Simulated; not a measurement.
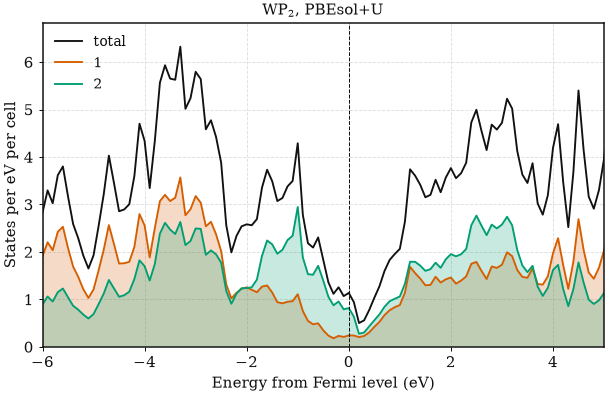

Density of states. Energies are counted from the Fermi level. The partial curves are projected on Löwdin-orthogonalised atomic shells.

Structure: WP₂, space group Cmc2_1 (No. 36), 6 atoms in the primitive cell; a = 5.80 Å, b = 5.80 Å, c = 4.97 Å, α = 90.00°, β = 90.00°, γ = 148.33°.

PBEsol, W d U = 1 eV, built-in PAW, no spin polarisation, no spin-orbit coupling, 9×9×6 k mesh in the self-consistent step, 420 eV cutoff, Fermi-Dirac smearing of 0.05 eV.

> Assign each number in the legend. The candidates: P, W.

1 is P; 2 is W.

> Metal or insulator, and how many states lie at the Fermi level?

It is a metal. The density of states at the Fermi level is about 0.98 per eV and cell (mean within 0.25 eV), or 0.16 per atom.

The density of states comes from the program's own step for it, whose mesh and broadening can differ from those of the self-consistent step. U without spin polarisation on a metal has little footing. The U is typed as a test and isn't derived for this compound. Spin-orbit coupling is left out, which matters for W. The PAW data sets were made with another functional.

Time and hardware: the run behind this (6 atoms in its input) took 67 s (wall time) on 2 threads of Arm Neoverse V2, with a peak memory of 1 GiB. The command was `dft run input.yaml --threads 2 --pin off --max-ram 5632MiB --backend cpu --events-out ev --progress --plain --runs-dir out`. The host was shared, and the program was a development build.
